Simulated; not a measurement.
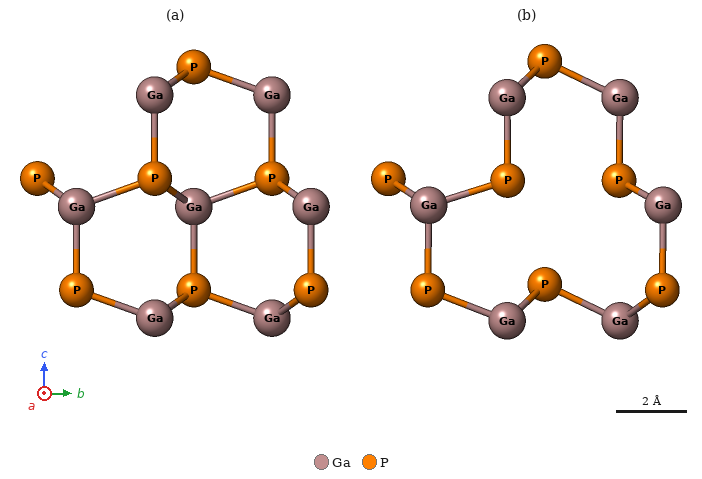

Left: perfect GaP. Right: the same region with one point defect, after relaxing the atoms in a supercell of 16 sites. A ball-and-stick model of the atoms within 4.6 Å of one point, in a slice 5.0 Å thick across the line of sight, seen along the a axis.

Computed with an electronic-structure code, DFT PBE, scalar-relativistic, plane waves, PAW. (plane-wave cutoff 420 eV; k-point mesh 2 × 2 × 2; occupations gaussian; smearing width 0.01 eV; collinear spin) The cell is small and the k-mesh coarse, so the numbers are rough. A uniform background neutralises the charged cell. The axes drawn are those of the host's conventional cell.

> What kind of defect was made?

A gallium atom is taken out (a vacancy).

The charge state of the cell is −2.

> What does the relaxation do around it?

Around the empty Ga site the host had 4 P at 2.38 to 2.39 Å; after relaxation the nearest atoms are 4 P at 2.23 to 2.26 Å. Of the host's atoms, a phosphorus atom moves furthest from its site, by 0.16 Å.

Wall-clock times, where recorded: PBE single point (16 atoms), 2.5 s on 4 threads of Arm Neoverse V1; PBE relaxation (15 atoms), 14 s on 4 threads of Arm Neoverse V2. The times give a sense of scale, and aren't a controlled comparison. The machines were shared, and the program was a development build.
